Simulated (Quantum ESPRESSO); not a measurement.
# NaMgF3 (Pm-3m) in Quantum ESPRESSO: reference runs

Reference runs on NaMgF3: the cell as given and a disturbed copy.

Everything below comes from runs of Quantum ESPRESSO 7.5. Logs are shortened: lines on timing, memory, paths and dates and some standing lists are left out, and cuts for length are marked.

## 1. The structure

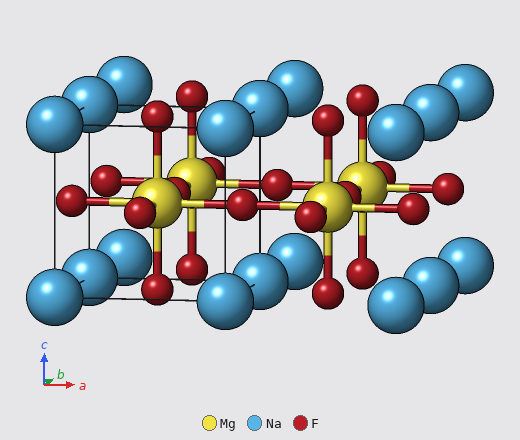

The structure, seen slightly off an axis (magnesium yellow, sodium blue, fluorine red).

The cell comes from a database or a generator and needn't be the stable form of this composition.

## 2. Single point, PBE

Input file pw.in:

```
&CONTROL
  calculation = 'scf'
  prefix = 'pwscf'
  outdir = './tmp'
  pseudo_dir = './pseudo'
  tprnfor = .true.
  tstress = .true.
  disk_io = 'low'
/
&SYSTEM
  ibrav = 0
  nat = 5
  ntyp = 3
  ecutwfc = 55
  ecutrho = 440
  nbnd = 24
  occupations = 'smearing'
  smearing = 'fd'
  degauss = 0.00367493
/
&ELECTRONS
  conv_thr = 1d-09
  electron_maxstep = 120
  mixing_beta = 0.5
/
ATOMIC_SPECIES
Mg    24.3050 Mg.pbe-n-kjpaw_psl.0.3.0.UPF
Na    22.9898 na_pbe_v1.5.uspp.F.UPF
F     18.9984 f_pbe_v1.4.uspp.F.UPF
CELL_PARAMETERS angstrom
   3.9508390000    0.0000000000    0.0000000000
   0.0000000000    3.9508390000    0.0000000000
   0.0000000000    0.0000000000    3.9508390000
ATOMIC_POSITIONS crystal
Mg     0.5000000000    0.5000000000    0.5000000000
Na     0.0000000000    0.0000000000    0.0000000000
F      0.0000000000    0.5000000000    0.5000000000
F      0.5000000000    0.0000000000    0.5000000000
F      0.5000000000    0.5000000000    0.0000000000
K_POINTS automatic
7 7 7 0 0 0
```

Input file pp_density.in:

```
&INPUTPP
  prefix = 'pwscf'
  outdir = './tmp'
  filplot = 'density.dat'
  plot_num = 0
/
&PLOT
  nfile = 1
  filepp(1) = 'density.dat'
  iflag = 3
  output_format = 6
  fileout = 'density.cube'
/
```

Input file pp_potential.in:

```
&INPUTPP
  prefix = 'pwscf'
  outdir = './tmp'
  filplot = 'potential.dat'
  plot_num = 11
/
&PLOT
  nfile = 1
  filepp(1) = 'potential.dat'
  iflag = 3
  output_format = 6
  fileout = 'potential.cube'
/
```

Potentials or basis: SSSP 1.3 efficiency PBE.

Command:

```
OMP_NUM_THREADS=1 pw.x -in pw.in > pw.out
OMP_NUM_THREADS=1 pp.x -in pp_density.in > pp_density.out
OMP_NUM_THREADS=1 pp.x -in pp_potential.in > pp_potential.out
```

pw.out:

```text
This program is part of the open-source Quantum ESPRESSO suite
     for quantum simulation of materials; please cite
         "P. Giannozzi et al., J. Phys.:Condens. Matter 21 395502 (2009);
         "P. Giannozzi et al., J. Phys.:Condens. Matter 29 465901 (2017);
         "P. Giannozzi et al., J. Chem. Phys. 152 154105 (2020);
     in publications or presentations arising from this work. More details at

     file Mg.pbe-n-kjpaw_psl.0.3.0.UPF: wavefunction(s)  3S renormalized
     Message from routine setup:
     using ibrav=0 with symmetry is DISCOURAGED, use correct ibrav instead

     G-vector sticks info
     --------------------
     sticks:   dense  smooth     PW     G-vecs:    dense   smooth      PW
     Sum        1941     973    293                64973    22983    3743

     Using Slab Decomposition

     bravais-lattice index     =            0
     lattice parameter (alat)  =       7.4660  a.u.
     unit-cell volume          =     416.1641 (a.u.)^3
     number of atoms/cell      =            5
     number of atomic types    =            3
     number of electrons       =        32.00
     number of Kohn-Sham states=           24
     kinetic-energy cutoff     =      55.0000  Ry
     charge density cutoff     =     440.0000  Ry
     scf convergence threshold =      1.0E-09
     mixing beta               =       0.5000
     number of iterations used =            8  plain     mixing
     Exchange-correlation=  SLA  PW   PBX  PBC
                           (   1   4   3   4   0   0   0)

     celldm(1)=   7.466004  celldm(2)=   0.000000  celldm(3)=   0.000000
     celldm(4)=   0.000000  celldm(5)=   0.000000  celldm(6)=   0.000000

     crystal axes: (cart. coord. in units of alat)
               a(1) = (   1.000000   0.000000   0.000000 )
               a(2) = (   0.000000   1.000000   0.000000 )
               a(3) = (   0.000000   0.000000   1.000000 )

     reciprocal axes: (cart. coord. in units 2 pi/alat)
               b(1) = (  1.000000  0.000000  0.000000 )
               b(2) = (  0.000000  1.000000  0.000000 )
               b(3) = (  0.000000  0.000000  1.000000 )

     PseudoPot. # 1 for Mg read from file:
     Mg.pbe-n-kjpaw_psl.0.3.0.UPF
     Pseudo is Projector augmented-wave + core cor, Zval =  2.0
     Generated using "atomic" code by A. Dal Corso  v.5.0.99 svn rev. 10869
     Shape of augmentation charge: PSQ
     Using radial grid of 1129 points,  4 beta functions with:
                l(1) =   0
                l(2) =   0
                l(3) =   1
                l(4) =   1
     Q(r) pseudized with 0 coefficients

     PseudoPot. # 2 for Na read from file:
     na_pbe_v1.5.uspp.F.UPF
     Pseudo is Ultrasoft, Zval =  9.0
     Generated by new atomic code, or converted to UPF format
     Using radial grid of  819 points,  5 beta functions with:
                l(1) =   0
                l(2) =   0
                l(3) =   1
                l(4) =   1
                l(5) =   2
     Q(r) pseudized with  8 coefficients,  rinner =    1.250   1.250   1.250
                                                       1.250   1.250

     PseudoPot. # 3 for F  read from file:
     f_pbe_v1.4.uspp.F.UPF
     Pseudo is Ultrasoft, Zval =  7.0
     Generated by new atomic code, or converted to UPF format
     Using radial grid of  799 points,  4 beta functions with:
                l(1) =   0
                l(2) =   0
                l(3) =   1
                l(4) =   1
     Q(r) pseudized with  8 coefficients,  rinner =    0.950   0.950   0.950

     atomic species   valence    mass     pseudopotential
     Mg                2.00    24.30500     Mg( 1.00)
     Na                9.00    22.98980     Na( 1.00)
     F                 7.00    18.99840     F ( 1.00)

     48 Sym. Ops., with inversion, found

   Cartesian axes

     site n.     atom                  positions (alat units)
         1        Mg     tau(   1) = (   0.5000000   0.5000000   0.5000000  )
         2        Na     tau(   2) = (   0.0000000   0.0000000   0.0000000  )
         3        F      tau(   3) = (   0.0000000   0.5000000   0.5000000  )
         4        F      tau(   4) = (   0.5000000   0.0000000   0.5000000  )
         5        F      tau(   5) = (   0.5000000   0.5000000   0.0000000  )

     number of k points=    20  Fermi-Dirac smearing, width (Ry)=  0.0037
                       cart. coord. in units 2pi/alat
        k(    1) = (   0.0000000   0.0000000   0.0000000), wk =   0.0058309
        k(    2) = (   0.0000000   0.0000000   0.1428571), wk =   0.0349854
        k(    3) = (   0.0000000   0.0000000   0.2857143), wk =   0.0349854
        k(    4) = (   0.0000000   0.0000000   0.4285714), wk =   0.0349854
        k(    5) = (   0.0000000   0.1428571   0.1428571), wk =   0.0699708
        k(    6) = (   0.0000000   0.1428571   0.2857143), wk =   0.1399417
[... 12 lines left out ...]
        k(   19) = (   0.2857143   0.4285714   0.4285714), wk =   0.1399417
        k(   20) = (   0.4285714   0.4285714   0.4285714), wk =   0.0466472

     Dense  grid:    64973 G-vectors     FFT dimensions: (  50,  50,  50)

     Smooth grid:    22983 G-vectors     FFT dimensions: (  36,  36,  36)

     Initial potential from superposition of free atoms

     starting charge      31.9928, renormalised to      32.0000
     Starting wfcs are   21 randomized atomic wfcs +    3 random wfcs

     Self-consistent Calculation

     iteration #  1     ecut=    55.00 Ry     beta= 0.50
     Davidson diagonalization with overlap
     ethr =  1.00E-02,  avg # of iterations =  5.0

     total energy              =    -275.36131748 Ry
     estimated scf accuracy    <       0.52686074 Ry

     iteration #  2     ecut=    55.00 Ry     beta= 0.50
     Davidson diagonalization with overlap
     ethr =  1.65E-03,  avg # of iterations =  2.0
[... 36 lines left out ...]
     total energy              =    -275.51464872 Ry
     estimated scf accuracy    <       0.00000003 Ry

     iteration #  8     ecut=    55.00 Ry     beta= 0.50
     Davidson diagonalization with overlap
     ethr =  1.04E-10,  avg # of iterations =  3.2

     End of self-consistent calculation

          k = 0.0000 0.0000 0.0000 (  2897 PWs)   bands (ev):

   -47.7193 -19.6246 -19.6246 -19.6246 -19.6101 -18.8454 -18.8454  -1.9607
    -1.9607  -1.9607   0.0273   0.0273   0.0273   0.2226   0.2226   0.2226
     6.5860  13.8778  14.1883  14.1883  16.0232  16.0232  16.0232  16.9222

          k = 0.0000 0.0000 0.1429 (  2873 PWs)   bands (ev):

   -47.7193 -19.6894 -19.6244 -19.6244 -19.5150 -18.8687 -18.8439  -1.9295
    -1.9099  -1.9099  -0.0173  -0.0173  -0.0101   0.0155   0.1929   0.1929
     6.9277  13.2696  14.1867  14.4301  15.8843  15.8843  17.0244  17.0258
[... 103 lines left out ...]
          k = 0.4286 0.4286 0.4286 (  2887 PWs)   bands (ev):

   -47.7186 -19.6413 -19.6347 -19.6347 -19.0573 -19.0254 -19.0254  -3.2055
    -1.5147  -1.4763  -1.4763  -0.5209  -0.5209   0.6010   0.6010   0.6283
    10.9281  12.6833  13.2452  13.2452  14.2335  14.2335  14.6214  16.4489

     the Fermi energy is     3.8107 ev

!    total energy              =    -275.51464878 Ry
     estimated scf accuracy    <          9.1E-10 Ry
     smearing contrib. (-TS)   =       0.00000000 Ry
     internal energy E=F+TS    =    -275.51464878 Ry

     The total energy is F=E-TS. E is the sum of the following terms:
     one-electron contribution =    -140.38584093 Ry
     hartree contribution      =      86.16483087 Ry
     xc contribution           =     -44.46557201 Ry
     ewald contribution        =    -145.54446269 Ry
     one-center paw contrib.   =     -31.28360401 Ry

     convergence has been achieved in   8 iterations

     Forces acting on atoms (cartesian axes, Ry/au):

     atom    1 type  1   force =     0.00000000    0.00000000    0.00000000
     atom    2 type  2   force =     0.00000000    0.00000000    0.00000000
     atom    3 type  3   force =     0.00000000    0.00000000    0.00000000
     atom    4 type  3   force =     0.00000000    0.00000000    0.00000000
     atom    5 type  3   force =     0.00000000    0.00000000    0.00000000

     Total force =     0.000000     Total SCF correction =     0.000000

     Computing stress (Cartesian axis) and pressure

          total   stress  (Ry/bohr**3)                   (kbar)     P=        1.07
   0.00000727   0.00000000   0.00000000            1.07        0.00        0.00
   0.00000000   0.00000727   0.00000000            0.00        1.07        0.00
   0.00000000   0.00000000   0.00000727            0.00        0.00        1.07

=------------------------------------------------------------------------------=
   JOB DONE.
=------------------------------------------------------------------------------=
```

pp_density.out:

```text
This program is part of the open-source Quantum ESPRESSO suite
     for quantum simulation of materials; please cite
         "P. Giannozzi et al., J. Phys.:Condens. Matter 21 395502 (2009);
         "P. Giannozzi et al., J. Phys.:Condens. Matter 29 465901 (2017);
         "P. Giannozzi et al., J. Chem. Phys. 152 154105 (2020);
     in publications or presentations arising from this work. More details at

     file Mg.pbe-n-kjpaw_psl.0.3.0.UPF: wavefunction(s)  3S renormalized

     IMPORTANT: XC functional enforced from input :
     Exchange-correlation= PBE
                           (   1   4   3   4   0   0   0)
     Any further DFT definition will be discarded
     Please, verify this is what you really want

     G-vector sticks info
     --------------------
     sticks:   dense  smooth     PW     G-vecs:    dense   smooth      PW
     Sum        1941     973    293                64973    22983    3743

     Using Slab Decomposition

     Calling punch_plot, plot_num =   0
     Writing data to file  density.dat
     Reading data from file  density.dat

     Writing data to be plotted to file density.cube
     Plot Type: 3D                     Output format: Gaussian cube

=------------------------------------------------------------------------------=
   JOB DONE.
=------------------------------------------------------------------------------=
```

pp_potential.out:

```text
This program is part of the open-source Quantum ESPRESSO suite
     for quantum simulation of materials; please cite
         "P. Giannozzi et al., J. Phys.:Condens. Matter 21 395502 (2009);
         "P. Giannozzi et al., J. Phys.:Condens. Matter 29 465901 (2017);
         "P. Giannozzi et al., J. Chem. Phys. 152 154105 (2020);
     in publications or presentations arising from this work. More details at

     file Mg.pbe-n-kjpaw_psl.0.3.0.UPF: wavefunction(s)  3S renormalized

     IMPORTANT: XC functional enforced from input :
     Exchange-correlation= PBE
                           (   1   4   3   4   0   0   0)
     Any further DFT definition will be discarded
     Please, verify this is what you really want

     G-vector sticks info
     --------------------
     sticks:   dense  smooth     PW     G-vecs:    dense   smooth      PW
     Sum        1941     973    293                64973    22983    3743

     Using Slab Decomposition

     Calling punch_plot, plot_num =  11
     Writing data to file  potential.dat
     Reading data from file  potential.dat

     Writing data to be plotted to file potential.cube
     Plot Type: 3D                     Output format: Gaussian cube

=------------------------------------------------------------------------------=
   JOB DONE.
=------------------------------------------------------------------------------=
```

Wall time 24 s (1 thread of Arm Neoverse V1, shared host); peak memory 0.2 GiB.

What came out:

```
Free energy            : -3748.5678 eV
Pressure               : 0.1 GPa
Band gap on the k mesh : 5.96 eV, indirect (least direct gap 6.36 eV)
```

Levels at points of the mesh, in eV from the valence-band top:
```csv
k point,band 12,band 13,band 14,band 15,band 16,band 17,band 18,band 19,band 20,band 21
"(0.00, 0.00, 0.00)",-0.60,-0.60,-0.41,-0.41,-0.41,5.96,13.25,13.56,13.56,15.39
```

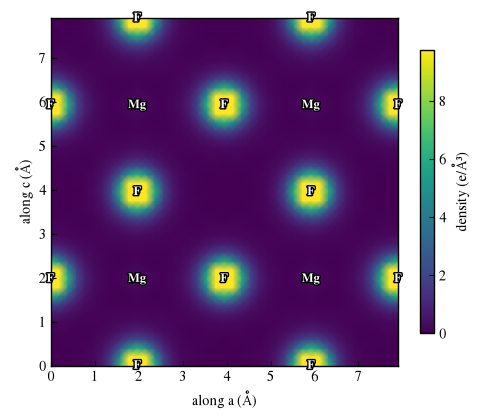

Electron density as the program wrote it (valence pseudo-density) in the ac plane at y = 0.500 (fractional), which holds Mg and F.

Caveat: an odd mesh through Γ misses points on the zone boundary, where band edges often lie. A hybrid or GW would open this gap; PBE tends to underestimate it.

[end of part 1 of 2]
